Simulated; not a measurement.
**FeAgO$_{2}$: single-point calculation**

FeAgO$_{2}$ (R-3m, 4 atoms in the cell), computed with DFT PBEsol+U, spin-orbit coupling, plane waves, PAW, Ueff = 2 eV on Fe d.

The structure derives from an entry of the Crystallography Open Database. The run did not end well. It belongs to a series of runs on one base structure; here: spin-orbit coupling, moments along [1, 1, 1].

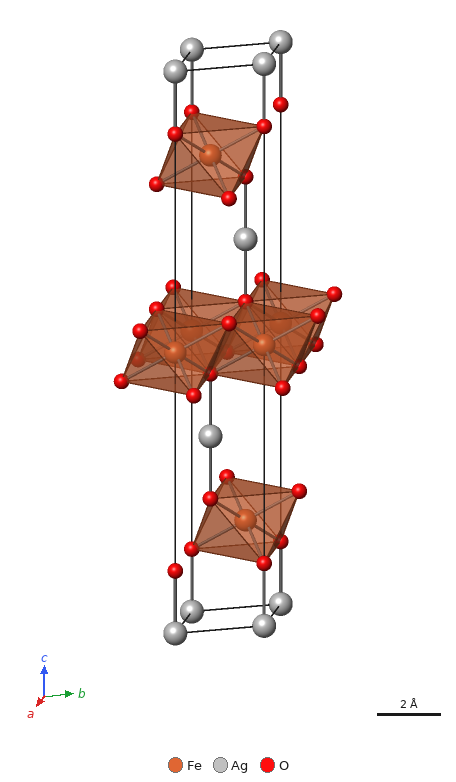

The structure (polyhedral view of the cell 3 times as large as that of the calculation, set on its symmetry axes, seen slightly off an axis; polyhedra are completed across the faces of the cell). An atom can appear more than once, as a periodic image.

The input:
```yaml
crystal:
  lattice:
    - [1.5195507533, 0.8773130365, 6.1966711339]
    - [-1.5195507533, 0.8773130365, 6.1966711339]
    - [0.0, -1.754626073, 6.1966711339]
  atoms:
    - { symbol: Fe, position: [0.5, 0.5, 0.5], spin: 4.25, spin_axis: [1.0, 1.0, 1.0] }
    - { symbol: Ag, position: [0.0, 0.0, 0.0] }
    - { symbol: O, position: [0.1112, 0.1112, 0.1112] }
    - { symbol: O, position: [0.8888, 0.8888, 0.8888] }
basis:
  ecutwfc: 420
  ecutrho_ratio: 4
kpoints:
  mp_grid: { grid: [12, 12, 12] }
hamiltonian:
  xc: pbesol
  hubbard: { sites: [{ species: Fe, l: d, u_eff: 2.0 }] }
scf:
  occupations: { method: gaussian, width: 0.05 }
  lower_state_search: "off"
  convergence: { dr2_threshold: 1.0e-09 }
output:
  forces: true
  stress: true
  eigenvalues: true
  populations: true
  hubbard: { sites: [{ species: Fe, l: d }] }
magnetization:
  noncollinear: true
  spin_orbit: true
checkpoint:
  read: start.run
  write: ck
  compress: false
  write_wavefunctions: false
  write_every: 100000
```

Run on 4 threads of Arm Neoverse V2, 24 GiB of memory available, shared host.

Command:
```bash
dft run input.yaml --threads 4 --pin off --max-ram 9216MiB --backend cpu --events-out ev --progress --plain --runs-dir out
```

Output:
```
Warning: output.stress: scf.convergence.dr2_threshold = 1e-9 eV is looser than the 4e-10 eV advised for a printed stress (1e-10 eV for each atom of the cell: 4). What an SCF threshold leaves in a stress goes as its square root, and in the free energy as the threshold itself, and one threshold admits the most on a small cell: of the crystals measured, under no hybrid functional and no lock of the moments, on runs that ended without the residual-converged pass, on stresses that held no estimate of that error, the worst erred by over 100 MPa in a component at 1e-7 eV an atom and by under 5 at 1e-10. Set scf.convergence.dr2_threshold to 4e-10 eV or tighter. The threshold is an SCF's pass mark: one that does not reach it within its budget of iterations ends unconverged, or closes short of it on a stop that the run arms, and scf.convergence.dr2_threshold's page says what that costs each kind of run
Warning: checkpoint.read: spin treatment differs: saved collinear, current noncollinear; the saved charge density seeds this run and the saved magnetisation is carried along the axis that this deck's starting moments share; the saved density holds an absolute magnetisation of 5.0e0 μB; saved orbitals are not carried; the saved PAW projector densities are carried along that axis; the saved DFT+U occupations are carried along that axis
basis.fft_grid_basis auto: the FFT boxes are laid along the combinations [[1, 0, -1], [0, 1, -1], [0, 0, 1]] of the cell's own vectors, 3.039, 3.039 and 6.440 Å long. The dense box has 24×24×45 points. Along the cell's own vectors, as sized, it would have 45×45×45, 3.52 times as many. basis.fft_grid_basis: typed keeps the cell's own vectors: state it where this run's energies or levels are differenced outside the engine with another run's, or held beside a run that keeps those vectors.
Fe: projections on atomic orbitals take those of the free atom [Ne] 3s2 3p6 3d6 4s2, of charge +0.00 (hamiltonian.pseudopotentials.projection_atoms); the dataset's partial waves leave at most 1.4e-9 of an orbital's norm unspanned inside its sphere
Ag: projections on atomic orbitals take those of the free atom [Ar 3d10] 4s2 4p6 4d10 5s1, of charge +0.00 (hamiltonian.pseudopotentials.projection_atoms); the dataset's partial waves leave at most 9.1e-8 of an orbital's norm unspanned inside its sphere
O: projections on atomic orbitals take those of the free atom [He] 2s2 2p4, of charge +0.00 (hamiltonian.pseudopotentials.projection_atoms); the dataset's partial waves leave at most 1.5e-11 of an orbital's norm unspanned inside its sphere
Engine: dft, aarch64-unknown-linux-gnu
Pseudopotentials: kind: paw_fr
Pseudopotential: Fe, paw_fr, valence charge 16, recommended cutoff 420 eV (normal), Fe.paw#standard-fr
Pseudopotential: Ag, paw_fr, valence charge 19, recommended cutoff 420 eV (normal), Ag.paw#standard-fr
Pseudopotential: O, paw_fr, valence charge 6, recommended cutoff 420 eV (normal), O.paw#standard-fr
Functional definition: PBEsol
  exchange = pbesol_x
  correlation = pbesol_c
Crystal: 4 atoms, lattice volume = 49.565 Å³
Basis set: ecut = 420 eV, 951 PW (Γ), FFT grids on a1−a3, a2−a3, a3, exchange–correlation on 48×48×90 points (8 copies of the dense FFT grid, shifted against one another)
Bands: 58, of which v1, the nominal top of the filled ones, is band 47 counted from 1 (46 counted from 0)
Symmetry: 2 space group operations
Magnetic group: BNS 2.4 (UNI 4), of the structure as read, at distance tolerance 3.7e-5 Å
k-points: 868 of 1728
Projection manifold: j_resolved (fully-relativistic pseudo-atomic orbitals)
Non-local potential: Fe, projectors of the file, l = 0: 3, l = 1: 4, l = 2: 6, l = 3: 2
Non-local potential: Ag, projectors of the file, l = 0: 3, l = 1: 4, l = 2: 4, l = 3: 2
Non-local potential: O, projectors of the file, l = 0: 2, l = 1: 4, l = 2: 2
PAW form: soft (Blöchl's): semilocal exchange-correlation on the pseudo side does not see the compensation charge
PAW frozen core: Fe, regenerated for the run's functional, and the local potential with it (the file was generated under x = pbe(κ = 0.804, μ = 0.2195149727645171), c = pbe(β = 0.06672455060314922))
PAW frozen core: Ag, regenerated for the run's functional, and the local potential with it (the file was generated under x = pbe(κ = 0.804, μ = 0.2195149727645171), c = pbe(β = 0.06672455060314922))
PAW frozen core: O, regenerated for the run's functional, and the local potential with it (the file was generated under x = pbe(κ = 0.804, μ = 0.2195149727645171), c = pbe(β = 0.06672455060314922))
PAW one-centre angular grid: Fe, 590 points (default); XC on 64 Gauss nodes
PAW one-centre angular grid: Ag, 590 points (default); XC on 96 Gauss nodes
PAW one-centre angular grid: O, 110 points (default); XC on 64 Gauss nodes
Initial density: read from a saved state, or passed on in memory by an earlier SCF of this step, an earlier step, the calling program or the single point that the run made first
Starting moments: Σ|m| = 4.25 μB on 1 of 4 sites; this step starts from the density that it was given
Initial wavefunctions: pseudopotential atomic-orbital guess
Functional: x = pbesol(κ = 0.804, μ = 0.12345679012345678), c = pbesol(β = 0.046)
iter 1 solved again at ethr=2.50e-6 eV; its pass at ethr=3.10e-3 eV (dr2=1.18e-3 eV) is discarded
SCF iter   1: F=—  HF=-13092.470924 eV  |F-HF|=—  |Δ(HF+E_count)|=         —  Δρ=2.44e-3  dr2=6.42e-4  dr2_m=2.11e-4  ethr=2.50e-6  |M|=5.00e0 ∫|m|=5.00e0 μB  |m|>n=0.0e0 m-floor=0.0e0 τ_xc=5.7e-16 mc-row=0.0e0  β_m=0.30  ⟨swp⟩=2.6  Hψ=341305  notcnv=0
preconditioner: auto → none  [insulator: Δε(μ)=0.328 eV  Ē_g=10.015 eV  σ=0.050 eV  W_gap=1.00  n_scr=16 (ndim 8)  ℏωp=29.4 eV  f_vac=0.014  D(μ)=0.00/eV (n_scr^D=0)  ε∞_Penn≈9.6]
SCF iter   2: F=—  HF=-13092.471265 eV  |F-HF|=—  |Δ(HF+E_count)|=   3.41e-4  Δρ=1.58e-3  dr2=2.01e-4  dr2_m=1.59e-4  ethr=1.37e-6  |M|=4.99e0 ∫|m|=5.00e0 μB  |m|>n=0.0e0 m-floor=0.0e0 τ_xc=1.0e-3 mc-row=0.0e0  β_m=0.65  ⟨swp⟩=2.0  Hψ=55473  notcnv=0
SCF iter   3: F=—  HF=-13092.473525 eV  |F-HF|=—  |Δ(HF+E_count)|=   2.26e-3  Δρ=2.67e-3  dr2=4.27e-3  dr2_m=3.95e-4  ethr=4.27e-7  |M|=4.99e0 ∫|m|=4.99e0 μB  |m|>n=0.0e0 m-floor=0.0e0 τ_xc=5.2e-3 mc-row=0.0e0  β_m=0.50  ⟨swp⟩=2.0  Hψ=96957  notcnv=0
SCF iter   4: F=—  HF=-13092.473161 eV  |F-HF|=—  |Δ(HF+E_count)|=   3.64e-4  Δρ=9.24e-4  dr2=4.01e-4  dr2_m=1.05e-4  ethr=4.27e-7  |M|=4.99e0 ∫|m|=4.99e0 μB  |m|>n=0.0e0 m-floor=0.0e0 τ_xc=6.2e-3 mc-row=0.0e0  β_m=0.68  ⟨swp⟩=2.1  Hψ=94883  notcnv=0
SCF iter   5: F=—  HF=-13092.473872 eV  |F-HF|=—  |Δ(HF+E_count)|=   7.11e-4  Δρ=6.04e-4  dr2=1.53e-4  dr2_m=4.50e-5  ethr=4.27e-7  |M|=4.99e0 ∫|m|=4.99e0 μB  |m|>n=0.0e0 m-floor=0.0e0 τ_xc=1.1e-2 mc-row=0.0e0  β_m=0.68  ⟨swp⟩=2.0  Hψ=89989  notcnv=0
SCF iter   6: F=—  HF=-13092.474158 eV  |F-HF|=—  |Δ(HF+E_count)|=   2.87e-4  Δρ=4.53e-4  dr2=1.24e-4  dr2_m=1.78e-5  ethr=3.24e-7  |M|=4.98e0 ∫|m|=4.98e0 μB  |m|>n=0.0e0 m-floor=0.0e0 τ_xc=1.5e-2 mc-row=0.0e0  β_m=0.69  ⟨swp⟩=2.0  Hψ=89207  notcnv=0
SCF iter   7: F=—  HF=-13092.474215 eV  |F-HF|=—  |Δ(HF+E_count)|=         —  Δρ=2.16e-4  dr2=2.05e-5  dr2_m=4.45e-6  ethr=2.64e-7  |M|=4.98e0 ∫|m|=4.98e0 μB  |m|>n=0.0e0 m-floor=0.0e0 τ_xc=1.7e-2 mc-row=0.0e0  β_m=0.69  ⟨swp⟩=3.0  Hψ=102303  notcnv=0
SCF iter   8: F=—  HF=-13092.474233 eV  |F-HF|=—  |Δ(HF+E_count)|=   1.82e-5  Δρ=1.07e-4  dr2=6.08e-6  dr2_m=8.22e-7  ethr=4.37e-8  |M|=4.98e0 ∫|m|=4.98e0 μB  |m|>n=0.0e0 m-floor=0.0e0 τ_xc=1.7e-2 mc-row=0.0e0  β_m=0.84  ⟨swp⟩=3.0  Hψ=118136  notcnv=0
SCF iter   9: F=—  HF=-13092.474259 eV  |F-HF|=—  |Δ(HF+E_count)|=   2.59e-5  Δρ=2.05e-4  dr2=2.80e-5  dr2_m=1.31e-6  ethr=1.29e-8  |M|=4.98e0 ∫|m|=4.98e0 μB  |m|>n=0.0e0 m-floor=0.0e0 τ_xc=1.7e-2 mc-row=0.0e0  β_m=0.81  ⟨swp⟩=3.0  Hψ=123894  notcnv=0  recentre
SCF iter  10: F=—  HF=-13092.474269 eV  |F-HF|=—  |Δ(HF+E_count)|=   9.93e-6  Δρ=1.42e-4  dr2=1.01e-5  dr2_m=1.48e-6  ethr=1.29e-8  |M|=4.98e0 ∫|m|=4.98e0 μB  |m|>n=0.0e0 m-floor=0.0e0 τ_xc=1.7e-2 mc-row=0.0e0  β_m=0.78  ⟨swp⟩=3.0  Hψ=114288  notcnv=0
SCF iter  11: F=—  HF=-13092.474330 eV  |F-HF|=—  |Δ(HF+E_count)|=   6.13e-5  Δρ=9.58e-5  dr2=1.00e-7  dr2_m=2.08e-6  ethr=1.29e-8  |M|=4.98e0 ∫|m|=4.98e0 μB  |m|>n=0.0e0 m-floor=0.0e0 τ_xc=1.7e-2 mc-row=0.0e0  β_m=0.95  ⟨swp⟩=4.7  Hψ=166311  notcnv=0  defer=127
SCF iter  12: F=—  HF=-13092.474340 eV  |F-HF|=—  |Δ(HF+E_count)|=   9.80e-6  Δρ=8.91e-5  dr2=3.79e-7  dr2_m=1.81e-6  ethr=2.13e-10  |M|=4.98e0 ∫|m|=4.98e0 μB  |m|>n=0.0e0 m-floor=0.0e0 τ_xc=1.7e-2 mc-row=0.0e0  β_m=0.98  ⟨swp⟩=4.1  Hψ=149674  notcnv=0  defer=127
SCF iter  13: F=—  HF=-13092.474350 eV  |F-HF|=—  |Δ(HF+E_count)|=   9.96e-6  Δρ=8.46e-5  dr2=1.62e-6  dr2_m=1.68e-6  ethr=2.13e-10  |M|=4.98e0 ∫|m|=4.98e0 μB  |m|>n=0.0e0 m-floor=0.0e0 τ_xc=1.7e-2 mc-row=0.0e0  β_m=0.04  ⟨swp⟩=4.1  Hψ=148015  notcnv=0  defer=127
SCF iter  14: F=—  HF=-13092.474379 eV  |F-HF|=—  |Δ(HF+E_count)|=   2.87e-5  Δρ=7.37e-5  dr2=1.23e-7  dr2_m=1.24e-6  ethr=2.13e-10  |M|=4.98e0 ∫|m|=4.98e0 μB  |m|>n=0.0e0 m-floor=0.0e0 τ_xc=1.7e-2 mc-row=0.0e0  β_m=0.12  ⟨swp⟩=5.0  Hψ=177077  notcnv=0  defer=127
```

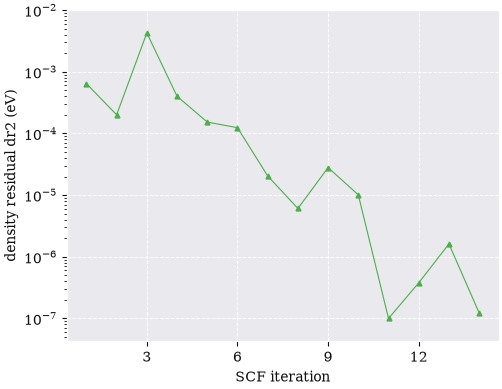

Convergence of the self-consistent field: density residual dr2 against the SCF iteration. The run ended after 14 iterations.

Outcome:

| quantity | value |
| --- | --- |
| outcome | stopped at the time limit |
| space group (tolerance 0.01 Å) | R-3m (166) |
| wall time | 5.2 min (CPU time 21 min) |
| peak memory | 5.1 GiB |

Diagnosis:

The run was cut off by its time limit, so the output is incomplete. The program warns: the SCF threshold is looser than advised for the printed stress.
